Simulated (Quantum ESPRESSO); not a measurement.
# Geometry relaxation of Bi (part 1 of 3)

The run: geometry relaxation of Bi (R-3m, 2 atoms in the cell). Method and program: Kohn-Sham DFT of a periodic cell, PBEsol, PseudoDojo 0.4.1 SR PBEsol standard, no spin polarisation (Quantum ESPRESSO 7.5).

The structure derives from an entry of the Crystallography Open Database.

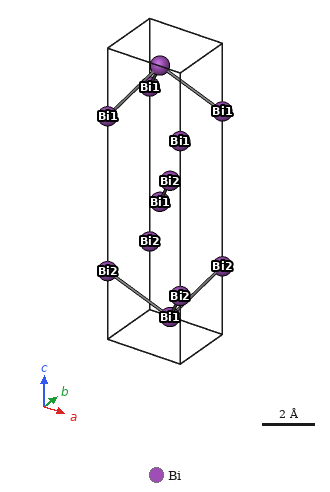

Figure 1. The input geometry (ball-and-stick view of the cell 3 times as large as that of the calculation, set on its symmetry axes, seen slightly off an axis; atoms are numbered from 1 in the order of the input). An atom can appear more than once, as a periodic image. Near neighbours in the periodic cell (some may lie outside the picture): Bi has 3 Bi at 3.06 Å.

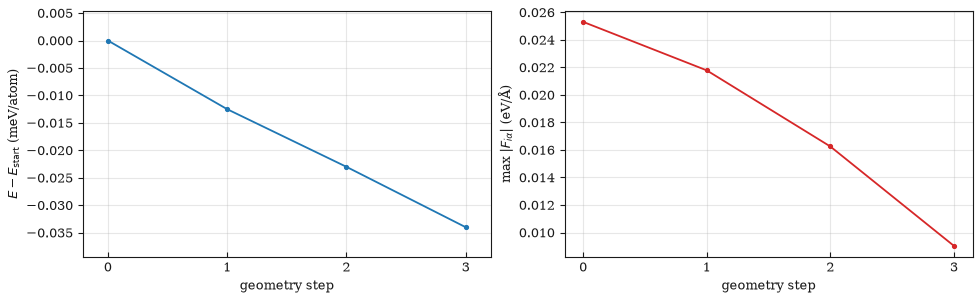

Figure 2. Progress of the relaxation, step by step (steps are counted from 0). Over 3 geometry steps the energy falls by next to nothing (0.0 meV per atom). The largest force component goes from 0.025 to 0.009 eV/Å. No atom moves by more than 0.005 Å. The cell doesn't change. The space group stays R-3m (No. 166).

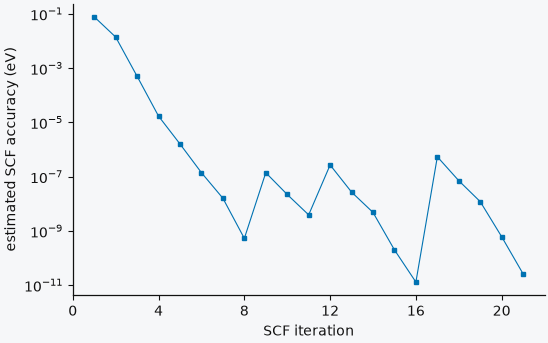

Figure 3. Convergence of the self-consistent field: estimated SCF accuracy against the iteration. The field takes 21 iterations in all.

The input and output of the run follow.

Input
```
&CONTROL
  calculation = 'relax'
  prefix = 'pwscf'
  outdir = './tmp'
  pseudo_dir = './pseudo'
  tprnfor = .true.
  tstress = .true.
  disk_io = 'low'
  nstep = 40
  forc_conv_thr = 0.0004
  etot_conv_thr = 1d-05
/
&SYSTEM
  ibrav = 0
  A = 4.72898005
  nat = 2
  ntyp = 1
  ecutwfc = 66
  nbnd = 22
  occupations = 'smearing'
  smearing = 'fd'
  degauss = 0.00367493
/
&ELECTRONS
  conv_thr = 4d-10
  electron_maxstep = 120
  mixing_beta = 0.5
/
&IONS
  ion_dynamics = 'bfgs'
/
ATOMIC_SPECIES
Bi   208.9804 Bi.upf
CELL_PARAMETERS alat
   0.4794902867    0.2768338461    0.8327377063
  -0.4794902867    0.2768338461    0.8327377063
   0.0000000000   -0.5536676922    0.8327377063
ATOMIC_POSITIONS alat
Bi     0.0000000000    0.0000000000    1.9136312491
Bi     0.0000000000    0.0000000000    0.5845818698
K_POINTS automatic
5 5 5 0 0 0
```

Launch command:
```bash
OMP_NUM_THREADS=1 mpirun -n 2 pw.x -nk 2 -in pw.in > pw.out
```

The program's output
```
This program is part of the open-source Quantum ESPRESSO suite
     for quantum simulation of materials; please cite
         "P. Giannozzi et al., J. Phys.:Condens. Matter 21 395502 (2009);
         "P. Giannozzi et al., J. Phys.:Condens. Matter 29 465901 (2017);
         "P. Giannozzi et al., J. Chem. Phys. 152 154105 (2020);
          URL
     in publications or presentations arising from this work. More details at

     Message from routine setup:
     using ibrav=0 with symmetry is DISCOURAGED, use correct ibrav instead

     K-points division:     npool     =       2
     Subspace diagonalization in iterative solution of the eigenvalue problem:
     a serial algorithm will be used

     G-vector sticks info
     --------------------
     sticks:   dense  smooth     PW     G-vecs:    dense   smooth      PW
     Sum        1411    1411    413                34233    34233    5439

     Using Slab Decomposition

     bravais-lattice index     =            0
     lattice parameter (alat)  =       8.9365  a.u.
     unit-cell volume          =     473.3229 (a.u.)^3
     number of atoms/cell      =            2
     number of atomic types    =            1
     number of electrons       =        30.00
     number of Kohn-Sham states=           22
     kinetic-energy cutoff     =      66.0000  Ry
     charge density cutoff     =     264.0000  Ry
     scf convergence threshold =      4.0E-10
     mixing beta               =       0.5000
     number of iterations used =            8  plain     mixing
     energy convergence thresh.=      1.0E-05
     force convergence thresh. =      4.0E-04
     Exchange-correlation= PBESOL
                           (   1   4  10   8   0   0   0)
     nstep                     =           40

     celldm(1)=   8.936477  celldm(2)=   0.000000  celldm(3)=   0.000000
     celldm(4)=   0.000000  celldm(5)=   0.000000  celldm(6)=   0.000000

     crystal axes: (cart. coord. in units of alat)
               a(1) = (   0.479490   0.276834   0.832738 )
               a(2) = (  -0.479490   0.276834   0.832738 )
               a(3) = (   0.000000  -0.553668   0.832738 )

     reciprocal axes: (cart. coord. in units 2 pi/alat)
               b(1) = (  1.042774  0.602046  0.400286 )
               b(2) = ( -1.042774  0.602046  0.400286 )
               b(3) = (  0.000000 -1.204092  0.400286 )

     PseudoPot. # 1 for Bi read from file:
     Bi.upf
     Pseudo is Norm-conserving + core correction, Zval = 15.0
     Generated using ONCVPSP code by D. R. Hamann
     Using radial grid of 1472 points,  6 beta functions with:
                l(1) =   0
                l(2) =   0
                l(3) =   1
                l(4) =   1
                l(5) =   2
                l(6) =   2

     atomic species   valence    mass     pseudopotential
     Bi               15.00   208.98040     Bi( 1.00)

     12 Sym. Ops., with inversion, found

   Cartesian axes

     site n.     atom                  positions (alat units)
         1        Bi     tau(   1) = (   0.0000000   0.0000000   1.9136312  )
         2        Bi     tau(   2) = (   0.0000000   0.0000000   0.5845819  )

     number of k points=    19  Fermi-Dirac smearing, width (Ry)=  0.0037
                       cart. coord. in units 2pi/alat
        k(    1) = (   0.0000000   0.0000000   0.0000000), wk =   0.0160000
        k(    2) = (   0.0000000  -0.2408183   0.0800572), wk =   0.0960000
        k(    3) = (   0.0000000  -0.4816367   0.1601144), wk =   0.0960000
        k(    4) = (  -0.2085548  -0.1204092   0.1601144), wk =   0.0960000
        k(    5) = (  -0.2085548  -0.3612275   0.2401717), wk =   0.1920000
        k(    6) = (  -0.2085548   0.6020458  -0.0800572), wk =   0.1920000
        k(    7) = (  -0.2085548   0.3612275   0.0000000), wk =   0.0960000
        k(    8) = (  -0.4171096  -0.2408183   0.3202289), wk =   0.0960000
        k(    9) = (  -0.4171096   0.7224550   0.0000000), wk =   0.0960000
        k(   10) = (   0.0000000  -0.0000000   0.2401717), wk =   0.0320000
        k(   11) = (   0.0000000  -0.2408183   0.3202289), wk =   0.0960000
        k(   12) = (   0.0000000   0.7224550   0.0000000), wk =   0.0960000
        k(   13) = (   0.0000000   0.4816367   0.0800572), wk =   0.0960000
        k(   14) = (  -0.2085548  -0.1204092   0.4002861), wk =   0.0960000
        k(   15) = (  -0.2085548   0.8428642   0.0800572), wk =   0.1920000
        k(   16) = (  -0.2085548   0.6020458   0.1601144), wk =   0.1920000
        k(   17) = (   0.6256644   0.3612275  -0.2401717), wk =   0.0960000
        k(   18) = (   0.0000000  -0.0000000   0.4803433), wk =   0.0320000
        k(   19) = (   0.0000000   0.9632734   0.1601144), wk =   0.0960000

     Dense  grid:    34233 G-vectors     FFT dimensions: (  48,  48,  48)

     Initial potential from superposition of free atoms

     starting charge      29.9985, renormalised to      30.0000
     Starting wfcs are   18 randomized atomic wfcs +    4 random wfcs

     Self-consistent Calculation

     iteration #  1     ecut=    66.00 Ry     beta= 0.50
     Davidson diagonalization with overlap
     ethr =  1.00E-02,  avg # of iterations =  6.3

     Threshold (ethr) on eigenvalues was too large:
     Diagonalizing with lowered threshold

     Davidson diagonalization with overlap
     ethr =  1.88E-05,  avg # of iterations =  7.2

     total energy              =    -327.71585601 Ry
     estimated scf accuracy    <       0.00571358 Ry

     iteration #  2     ecut=    66.00 Ry     beta= 0.50
     Davidson diagonalization with overlap
     ethr =  1.90E-05,  avg # of iterations =  1.0

     total energy              =    -327.71599317 Ry
     estimated scf accuracy    <       0.00099962 Ry

     iteration #  3     ecut=    66.00 Ry     beta= 0.50
     Davidson diagonalization with overlap
     ethr =  3.33E-06,  avg # of iterations =  2.4

     total energy              =    -327.71605046 Ry
     estimated scf accuracy    <       0.00003696 Ry

     iteration #  4     ecut=    66.00 Ry     beta= 0.50
     Davidson diagonalization with overlap
     ethr =  1.23E-07,  avg # of iterations =  2.0

     total energy              =    -327.71605441 Ry
     estimated scf accuracy    <       0.00000126 Ry

     iteration #  5     ecut=    66.00 Ry     beta= 0.50
     Davidson diagonalization with overlap
     ethr =  4.20E-09,  avg # of iterations =  2.0

     total energy              =    -327.71605465 Ry
     estimated scf accuracy    <       0.00000012 Ry

     iteration #  6     ecut=    66.00 Ry     beta= 0.50
     Davidson diagonalization with overlap
     ethr =  4.05E-10,  avg # of iterations =  2.0

     total energy              =    -327.71605465 Ry
     estimated scf accuracy    <       0.00000001 Ry

     iteration #  7     ecut=    66.00 Ry     beta= 0.50
     Davidson diagonalization with overlap
     ethr =  4.85E-11,  avg # of iterations =  2.0

     total energy              =    -327.71605466 Ry
     estimated scf accuracy    <          1.2E-09 Ry

     iteration #  8     ecut=    66.00 Ry     beta= 0.50
     Davidson diagonalization with overlap
     ethr =  4.16E-12,  avg # of iterations =  1.9

     End of self-consistent calculation

          k = 0.0000 0.0000 0.0000 (  4261 PWs)   bands (ev):

   -13.1519 -13.1519 -12.9965 -12.9965 -12.9826 -12.8115 -12.7968 -12.7968
   -12.6733 -12.6733  -3.3871   2.2737   8.2720   8.5415   8.5415  12.2721
    12.7453  12.7453  15.3802  15.5123  15.5123  15.7781

          k = 0.0000-0.2408 0.0801 (  4293 PWs)   bands (ev):

   -13.1239 -13.1151 -12.9850 -12.9746 -12.9625 -12.8311 -12.8157 -12.8078
   -12.7132 -12.7026  -3.0126   1.4626   8.3548   8.5202   8.6234  11.2962
    11.7817  11.9542  14.7947  15.5227  16.0686  18.2165

          k = 0.0000-0.4816 0.1601 (  4294 PWs)   bands (ev):

   -13.0658 -13.0212 -12.9654 -12.9225 -12.9169 -12.8851 -12.8642 -12.8299
   -12.7995 -12.7616  -1.9572  -0.2034   8.3928   8.5556   9.1309   9.8780
    10.5325  10.9187  16.3188  17.4793  18.1095  19.4190

          k =-0.2086-0.1204 0.1601 (  4284 PWs)   bands (ev):

   -13.1472 -13.0818 -12.9978 -12.9645 -12.9535 -12.8381 -12.8232 -12.7977
   -12.7521 -12.6752  -2.9208   1.4272   7.4975   7.8157   9.0662  10.8694
    12.5889  13.3622  14.3496  16.5763  16.8742  16.9828

          k =-0.2086-0.3612 0.2402 (  4296 PWs)   bands (ev):

   -13.1149 -13.0178 -12.9778 -12.9466 -12.9111 -12.8806 -12.8420 -12.8191
   -12.8122 -12.7087  -2.1468   0.3606   6.9032   7.3975   7.9456  12.1210
    12.4490  12.8836  14.2520  18.0036  18.7923  19.0581

          k =-0.2086 0.6020-0.0801 (  4289 PWs)   bands (ev):

   -13.0834 -12.9727 -12.9533 -12.9358 -12.9116 -12.8943 -12.8660 -12.8411
   -12.8282 -12.7444  -1.2692  -0.7153   6.3786   7.8668   8.2173  11.1513
    11.3958  13.6067  16.3356  16.7577  17.6550  20.0875

          k =-0.2086 0.3612 0.0000 (  4301 PWs)   bands (ev):

   -13.1149 -13.0308 -12.9705 -12.9596 -12.9092 -12.8868 -12.8333 -12.8212
   -12.7935 -12.7115  -2.3951   0.5648   6.9182   8.9480   8.9898  10.2911
    10.5553  13.6405  14.7383  16.2352  17.8860  18.8361

          k =-0.4171-0.2408 0.3202 (  4280 PWs)   bands (ev):

   -13.1393 -13.0049 -12.9982 -12.9129 -12.9084 -12.8725 -12.8695 -12.8503
   -12.7942 -12.6784  -1.8280   0.4476   5.5181   6.8792   6.9548  12.1613
    14.4913  14.9271  15.2510  18.2772  19.0805  20.1973

          k =-0.4171 0.7225 0.0000 (  4291 PWs)   bands (ev):

   -13.1161 -13.0027 -12.9778 -12.9171 -12.9113 -12.8772 -12.8611 -12.8482
   -12.8113 -12.7060  -1.2898  -0.2183   5.1981   7.0470   7.0648  12.9407
    13.3371  14.2181  16.0163  17.8387  18.9410  20.6476

          k = 0.0000-0.0000 0.2402 (  4285 PWs)   bands (ev):

   -13.1252 -13.1252 -12.9851 -12.9851 -12.9712 -12.8219 -12.8062 -12.8062
   -12.7029 -12.7029  -3.0880   1.4883   8.5169   8.6669   8.6669  11.5271
    11.8732  11.8732  14.7647  16.0783  16.0783  17.7566

          k = 0.0000-0.2408 0.3202 (  4278 PWs)   bands (ev):

   -13.1059 -13.0713 -12.9667 -12.9658 -12.9521 -12.8393 -12.8239 -12.8219
   -12.7599 -12.7249  -2.5445   0.6850   6.8251   9.0320   9.5901  10.1318
    10.8113  13.6756  15.2087  16.2358  17.5745  18.2378

          k = 0.0000 0.7225 0.0000 (  4305 PWs)   bands (ev):

   -13.0631 -13.0312 -12.9679 -12.9235 -12.9109 -12.8836 -12.8596 -12.8274
   -12.7992 -12.7646  -1.4888  -0.5084   6.3248   8.0506   8.2657  11.1527
    11.6471  13.3080  15.8983  16.9318  17.9954  20.3774

          k = 0.0000 0.4816 0.0801 (  4293 PWs)   bands (ev):

   -13.1162 -13.0001 -12.9883 -12.9245 -12.9148 -12.8774 -12.8677 -12.8331
   -12.8024 -12.7062  -2.0929   0.2950   7.0974   7.5483   7.6191  12.0565
    12.2266  12.7933  14.0978  18.2102  18.8286  19.3311

          k =-0.2086-0.1204 0.4003 (  4261 PWs)   bands (ev):

   -13.1187 -13.0424 -12.9877 -12.9477 -12.9376 -12.8495 -12.8361 -12.8065
   -12.7984 -12.7063  -2.3205   0.4948   6.8152   7.6834   8.1320  11.9901
    12.8676  12.9737  14.3228  18.0959  18.9234  18.9336

          k =-0.2086 0.8429 0.0801 (  4284 PWs)   bands (ev):

   -13.0983 -13.0311 -12.9704 -12.9504 -12.9053 -12.8740 -12.8395 -12.8232
   -12.8086 -12.7289  -1.5800  -0.1134   5.8299   6.2135   9.0690  10.9171
    14.1067  14.4350  15.3960  16.5703  19.0112  19.7792

          k =-0.2086 0.6020 0.1601 (  4285 PWs)   bands (ev):

   -13.1039 -12.9949 -12.9686 -12.9243 -12.9127 -12.8823 -12.8628 -12.8434
   -12.8144 -12.7223  -1.3148  -0.3723   5.8231   6.2350   8.7886  10.8765
    13.9898  14.2702  15.4062  16.8567  19.0037  19.6369

          k = 0.6257 0.3612-0.2402 (  4269 PWs)   bands (ev):

   -13.1130 -13.0202 -12.9931 -12.9138 -12.9063 -12.8769 -12.8640 -12.8305
   -12.8025 -12.7086  -1.4433  -0.0808   5.1806   7.1459   7.1719  12.5406
    13.6363  14.3442  16.0070  18.0383  18.8922  20.3631

          k = 0.0000-0.0000 0.4803 (  4262 PWs)   bands (ev):

   -13.0713 -13.0713 -12.9643 -12.9643 -12.9474 -12.8438 -12.8229 -12.8229
   -12.7622 -12.7622  -2.3538   0.1092   8.7544   9.0309   9.0309  10.6136
    10.6581  10.6581  16.1195  17.8114  17.8114  19.5666

          k = 0.0000 0.9633 0.1601 (  4262 PWs)   bands (ev):
```

The PBEsol relaxation behind this (2 atoms in its input) took 43 s (wall time) on 2 MPI ranks of Arm Neoverse V1. The host was shared, so the time is rough.
